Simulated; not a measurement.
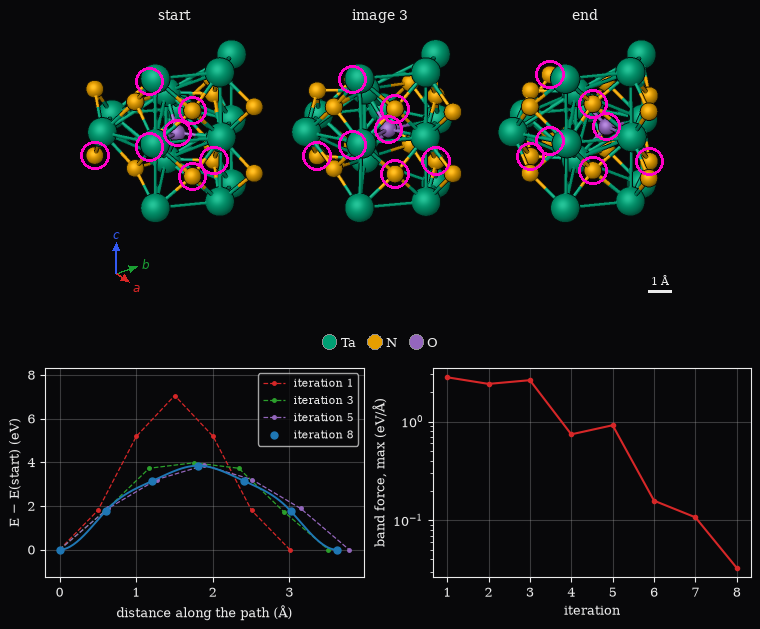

A search for the minimum-energy path of a defect cell of composition Ta₆N₆O (13 atoms in the cell) by the nudged elastic band. Images are numbered from 0 (start) to 6 (end). The plot follows the band through its iterations. Style: ball-and-stick. Shown: the atoms within 4.3 Å of the middle of the path, slightly off an axis. The atoms that move most are ringed. Bonds to atoms that aren't drawn are left out.

These are results of an electronic-structure code, DFT PBE, scalar-relativistic, plane waves, PAW, not measurements. Run with plane-wave cutoff 420 eV; k-point mesh 5 × 5 × 4; Gaussian smearing 0.1 eV; 5 movable images; climbing image.

Question: Judge this run.

Answer: The run is converged, with reservations. The band converged in 8 iterations. The largest component of the band force went from 2.8 to 0.033 eV/Å. The climbing image converged on the top of the path. Its curvatures weren't checked. The first iteration put the highest image at 7.06 eV. The barrier is about 3.85 eV in both directions, with image 3 at the top; the ends have the same energy.

Limits of the set-up: the periodic images lie only 5.3 Å apart, so the values are limited by the cell's size.

A run of the PBE path search behind this (13 atoms in its input) took 9 min of wall time on 4 threads of Intel Xeon Platinum 8375C (Ice Lake), with a peak memory of 1.9 GiB. Launch command: `dft run input.yaml --threads 4 --pin off --max-ram 10240MiB --backend cpu --events-out ev --progress --plain --runs-dir out`. The host was shared, so the time is rough. The program was a development build.
